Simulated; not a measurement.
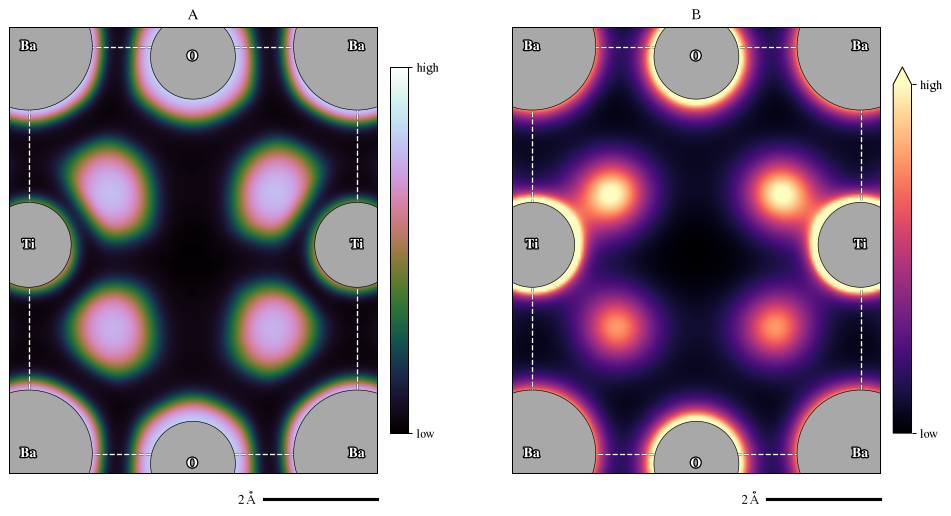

BaTiO3: 2 fields on the (010) plane of the conventional cell, with unlabelled colour scales. Grey discs cover the atomic cores.

Space group R3m; changed on purpose from its base cell (volume × 1.06, shape and atoms relaxed); computed pressure about −5 GPa in this cell; computed without spin polarisation; Hubbard U of 4 eV on Ti d only.

The calculation used DFT PBE+U, scalar-relativistic, plane waves, PAW.

**Match the panels to the quantities (electron localisation function and valence pseudo-density).**

Panel A: electron localisation function. Panel B: valence pseudo-density. From the grid: Ba–O (2.92 Å): the density is about 0.16 e/Å³ at the midpoint; the ELF is about 0.10 at the midpoint: an ionic contact with no shared pair.

The PBE+U fixed-volume relaxation behind this (5 atoms in its input) needed 22 s (wall time) on one thread (processor not recorded). The program was a development build.
